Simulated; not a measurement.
## BaHI: band-structure calculation (part 2 of 2)

The same run, continued: BaHI (6 atoms in the cell); DFT, PBE, PAW with the program's default frozen-core files, scalar-relativistic, no spin polarisation; cutoff 420 eV, 4×4×3 k-mesh, Fermi–Dirac smearing of 0.02 eV. The structure derives from a Materials Project entry. It belongs to a series of runs on one base structure; here: PAW files in place of LAPW.

Geometry of the input (Å; fractional positions):
```
4.7758  0.0000  0.0000
0.0000  4.7758  0.0000
0.0000  0.0000  7.8002
Ba 0.5000  0.0000  0.8269
Ba 0.0000  0.5000  0.1731
H  0.5000  0.5000  0.0000
H  0.0000  0.0000  0.0000
I  0.0000  0.5000  0.6596
I  0.5000  0.0000  0.3404
```

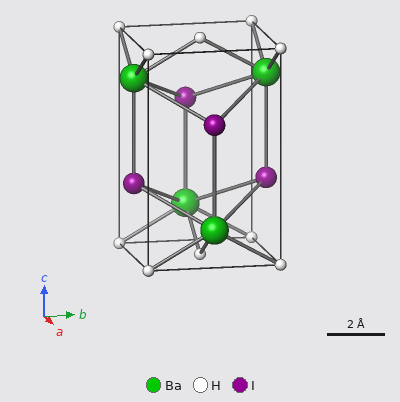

Figure 1. The structure (ball-and-stick view of the cell of the calculation, seen slightly off an axis).

File dos.tsv, continued:
```
-7.000000	0.000000e0	4.000000e1
-6.800000	0.000000e0	4.000000e1
-6.600000	0.000000e0	4.000000e1
-6.400000	0.000000e0	4.000000e1
-6.200000	0.000000e0	4.000000e1
-6.000000	0.000000e0	4.000000e1
-5.800000	0.000000e0	4.000000e1
-5.600000	0.000000e0	4.000000e1
-5.400000	0.000000e0	4.000000e1
-5.200000	0.000000e0	4.000000e1
-5.000000	0.000000e0	4.000000e1
-4.800000	0.000000e0	4.000000e1
-4.600000	0.000000e0	4.000000e1
-4.400000	1.149703e-1	4.000000e1
-4.200000	4.292793e0	4.033635e1
-4.000000	1.046340e1	4.194024e1
-3.800000	4.377230e0	4.350503e1
-3.600000	1.373427e0	4.393707e1
-3.400000	4.712115e0	4.448665e1
-3.200000	1.311472e1	4.601830e1
-3.000000	5.315694e0	4.798290e1
-2.800000	1.288445e1	5.015621e1
-2.600000	2.954428e0	5.174876e1
-2.400000	3.929197e0	5.201810e1
-2.200000	7.868579e0	5.366914e1
-2.000000	4.247340e0	5.473551e1
-1.800000	3.215526e0	5.547938e1
-1.600000	1.136133e0	5.596520e1
-1.400000	0.000000e0	5.600000e1
-1.200000	0.000000e0	5.600000e1
-1.000000	0.000000e0	5.600000e1
-0.800000	0.000000e0	5.600000e1
-0.600000	0.000000e0	5.600000e1
-0.400000	0.000000e0	5.600000e1
-0.200000	0.000000e0	5.600000e1
0.000000	0.000000e0	5.600000e1
0.200000	0.000000e0	5.600000e1
0.400000	0.000000e0	5.600000e1
0.600000	0.000000e0	5.600000e1
0.800000	0.000000e0	5.600000e1
1.000000	0.000000e0	5.600000e1
1.200000	0.000000e0	5.600000e1
1.400000	0.000000e0	5.600000e1
1.600000	7.261836e-2	5.600213e1
1.800000	4.399275e-1	5.604451e1
2.000000	1.179600e0	5.620246e1
2.200000	3.798153e0	5.658690e1
2.400000	8.138862e0	5.788615e1
2.600000	8.504552e0	5.958764e1
2.800000	7.086500e0	6.125462e1
3.000000	4.526479e0	6.229150e1
3.200000	6.381866e0	6.327238e1
3.400000	6.281137e0	6.461725e1
3.600000	5.885933e0	6.594284e1
3.800000	3.665889e0	6.686926e1
4.000000	2.016562e0	6.742444e1
4.200000	1.221390e0	6.773393e1
4.400000	5.942662e-1	6.791401e1
4.600000	1.738842e-1	6.798199e1
4.800000	3.216792e-2	6.799864e1
5.000000	2.137193e-4	6.800000e1
5.200000	0.000000e0	6.800000e1
5.400000	0.000000e0	6.800000e1
5.600000	0.000000e0	6.800000e1
5.800000	0.000000e0	6.800000e1
6.000000	0.000000e0	6.800000e1
6.200000	0.000000e0	6.800000e1
6.400000	0.000000e0	6.800000e1
6.600000	0.000000e0	6.800000e1
6.800000	0.000000e0	6.800000e1
7.000000	0.000000e0	6.800000e1
7.200000	0.000000e0	6.800000e1
7.400000	0.000000e0	6.800000e1
7.600000	0.000000e0	6.800000e1
7.800000	0.000000e0	6.800000e1
8.000000	0.000000e0	6.800000e1
```

File populations.tsv:
```
# site	symbol	l	j	q
# orbitals = lowdin
# n_electrons = 56.000000
# spilling = 0.009360
0	Ba	0_5S	-	1.983885
0	Ba	0_6S	-	0.433247
0	Ba	1_5P	-	5.991426
1	Ba	0_5S	-	1.983885
1	Ba	0_6S	-	0.433247
1	Ba	1_5P	-	5.991426
2	H	0_1S	-	1.677089
3	H	0_1S	-	1.677089
4	I	0_5S	-	1.937978
4	I	1_5P	-	5.714479
4	I	2_4D	-	9.999825
5	I	0_5S	-	1.937978
5	I	1_5P	-	5.714479
5	I	2_4D	-	9.999825
```

File v_z.tsv:
```
# z_ang	v_es[eV]	v_tot[eV]
# format = dft-planar-average/11
# xc	pbe
# density_cutoff_ev	1680
# datasets	Ba=:simpson_from_first_knot:soft	H=:simpson_from_first_knot:soft	I=:simpson_from_first_knot:soft
# lattice	4.775808770	0.000000000	0.000000000
# lattice	0.000000000	4.775808770	0.000000000
# lattice	0.000000000	0.000000000	7.800227090
# sites	6
# site	56	2.387904385	0.000000000	6.449975020
# site	56	0.000000000	2.387904385	1.350252070
# site	1	2.387904385	2.387904385	0.000000000
# site	1	0.000000000	0.000000000	0.000000000
# site	53	0.000000000	2.387904385	5.144764581
# site	53	2.387904385	0.000000000	2.655462509
0.000000	6.362587e0	-1.542129e0
0.144449	6.552600e0	-1.360582e0
0.288897	6.801429e0	-1.089831e0
0.433346	6.581019e0	-1.464004e0
0.577795	5.795409e0	-2.378202e0
0.722243	4.860299e0	-3.427868e0
0.866692	3.941435e0	-4.579095e0
1.011141	3.131942e0	-5.634163e0
1.155589	2.485451e0	-6.539990e0
1.300038	2.026021e0	-7.247908e0
1.444486	1.739437e0	-7.756902e0
1.588935	1.535207e0	-8.129735e0
1.733384	1.353138e0	-8.414162e0
1.877832	1.347015e0	-8.449625e0
2.022281	1.726695e0	-8.044554e0
2.166730	2.544879e0	-7.152854e0
2.311178	3.642181e0	-5.897615e0
2.455627	4.726280e0	-4.573955e0
2.600076	5.536699e0	-3.457858e0
2.744524	6.010532e0	-2.664007e0
2.888973	6.246044e0	-2.048172e0
3.033422	6.422370e0	-1.653568e0
3.177870	6.732637e0	-1.068568e0
3.322319	7.294668e0	-8.948252e-2
3.466768	8.093387e0	9.478850e-1
3.611216	8.946100e0	2.013393e0
3.755665	9.563268e0	2.742251e0
3.900114	9.771727e0	3.009545e0
4.044562	9.563268e0	2.742251e0
4.189011	8.946100e0	2.013393e0
4.333459	8.093387e0	9.478850e-1
4.477908	7.294668e0	-8.948252e-2
4.622357	6.732637e0	-1.068568e0
4.766805	6.422370e0	-1.653568e0
4.911254	6.246044e0	-2.048172e0
5.055703	6.010532e0	-2.664007e0
5.200151	5.536699e0	-3.457858e0
5.344600	4.726280e0	-4.573955e0
5.489049	3.642181e0	-5.897615e0
5.633497	2.544879e0	-7.152854e0
5.777946	1.726695e0	-8.044554e0
5.922395	1.347015e0	-8.449625e0
6.066843	1.353138e0	-8.414162e0
6.211292	1.535207e0	-8.129735e0
6.355741	1.739437e0	-7.756902e0
6.500189	2.026021e0	-7.247908e0
6.644638	2.485451e0	-6.539990e0
6.789087	3.131942e0	-5.634163e0
6.933535	3.941435e0	-4.579095e0
7.077984	4.860299e0	-3.427868e0
7.222432	5.795409e0	-2.378202e0
7.366881	6.581019e0	-1.464004e0
7.511330	6.801429e0	-1.089831e0
7.655778	6.552600e0	-1.360582e0
```

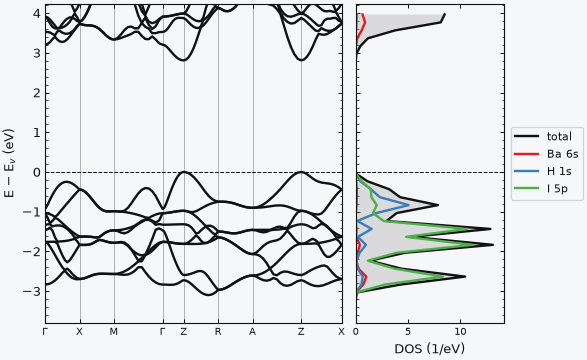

Figure 2. Band structure along Γ–X–M–Γ–Z–R–A–Z–X and density of states (projected on Löwdin-orthogonalised atomic shells), with energies from the valence-band top. There is a gap of 2.81 eV on this path, direct, at Z.

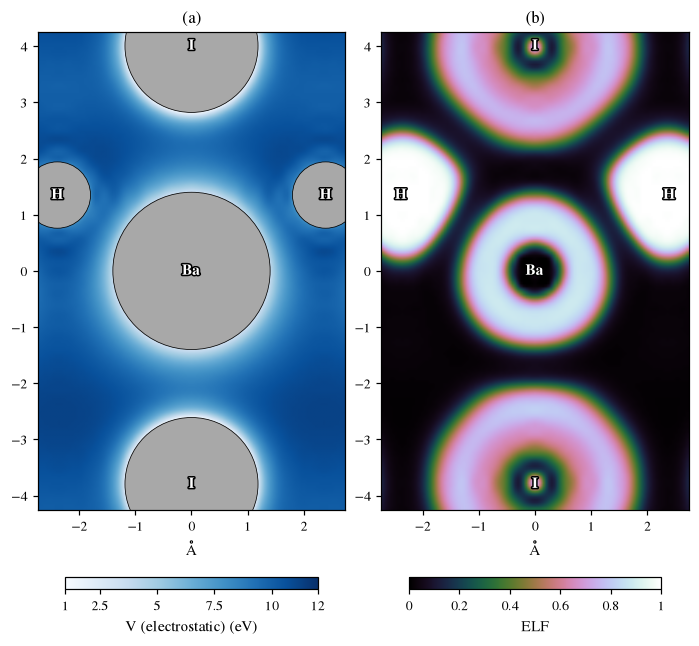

Figure 3. (a) electrostatic potential energy of an electron; (b) ELF on the (100) plane of the conventional cell. Grey discs, where drawn, cover atomic cores. The plane passes through Ba, H and I nuclei. Ba–H (2.74 Å): the ELF climbs to about 1 towards the hydrogen, as it does in any bond to H. Ba–I (3.79 Å): the ELF peaks at about 0.80 in the valence shell of I, 1.3 Å from its nucleus, and drops to about 0.05 between the two atoms, which marks a largely ionic contact. Ba–I (4.01 Å): the ELF peaks at about 0.75 in the valence shell of I, 1.3 Å from its nucleus, and drops to about 0 between the two atoms, as expected for ionic bonding with no shared pair. The strong features right at Ba lie inside the PAW spheres (semicore, d or f shells) and say nothing about bonding. Outside the cores the potential energy rises away from the atoms and is highest about 2.6 Å from the nearest atoms; outside the discs it spans about 9 eV, and its zero is arbitrary. In a PAW calculation such maps are meaningful between the atoms, not at the nuclei.

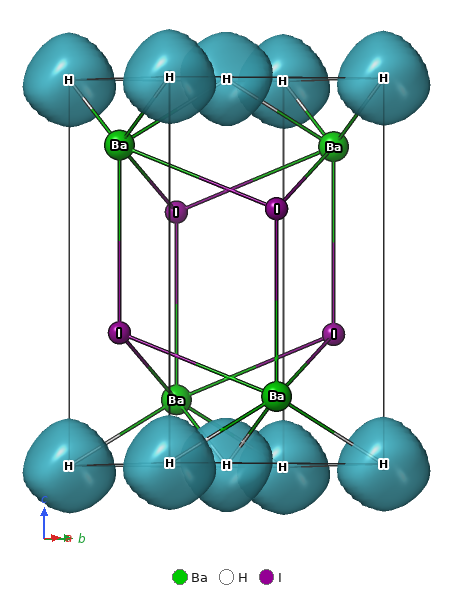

Figure 4. Isosurface of the electron localisation function at 0.85 (cyan), seen at an oblique angle. Only the valence region is drawn (cores and ρ < 0.01 e/Å³ removed). Sticks mark near contacts. The outline is the cell set on symmetry axes. Values along some short contacts: Ba–H (2.74 Å): the ELF climbs to about 1 towards the hydrogen. Ba–I (3.62 Å): the ELF peaks at about 0.80 in the valence shell of I, 1.3 Å from its nucleus, and drops to about 0.10 between the two atoms (ionic bonding with no shared pair).

The run behind this (6 atoms in its input) took 84 s (wall time) on 2 threads of Intel Xeon at 2.5 GHz (Skylake/Cascade Lake), with a peak memory of 0.66 GiB. Launch command: `dft run input.yaml --threads 2 --pin off --max-ram 6144MiB --backend cpu --events-out ev --progress --plain --runs-dir out`. The host was shared, and the program was a development build.
